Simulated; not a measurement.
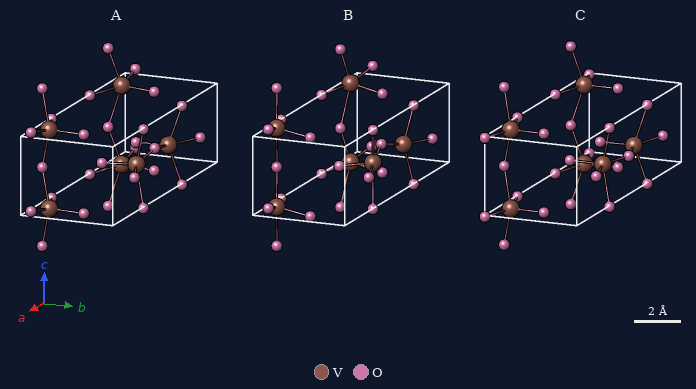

3 geometries from one relaxation of a crystal of V$_{2}$O$_{5}$ (set up in Pmn2_1), in shuffled order. A ball-and-stick model of the cell of the calculation, seen slightly off an axis.

Computed with DFT, PBE, plane-wave PAW, default files, scalar-relativistic. (plane-wave cutoff 420 eV; k-point mesh 2 × 5 × 5; occupations fermi dirac; smearing width 0.02 eV; no spin polarisation; atoms relaxed in a fixed cell; force threshold 0.02 eV/Å; at most 60 steps)

Order the frames from highest to lowest energy.

Answer. B, A, C. They are steps 0, 2, 7, at +392 meV per atom, +80.8 meV per atom relative to the last. The energy falls by 392 meV per atom in 7 geometry steps. The largest force component goes from 3.7 to 0.02 eV/Å. The largest moves, 0.86 Å, are those of O atoms. By element the largest moves are O 0.86 Å, V 0.11 Å. The cell stays as it was. Some distances before and after: O–V 2.015 → 1.876 Å, O–V 1.746 → 1.876 Å, O–V 1.923 → 2.028 Å, O–V 1.752 → 1.775 Å. Bond angles that change, for instance: O–V–O 120.1° → 96.9°, O–V–O 169.0° → 148.8°, O–V–O 85.4° → 104.6°. The space group (tolerance 0.01 Å) goes from Pmn2_1 (No. 31) to Pmmn (No. 59). The run took 52 s on 4 threads of Intel(R) Xeon(R) Processor @ 2.70GHz, with other jobs on the host, peak memory 0.76 GiB.
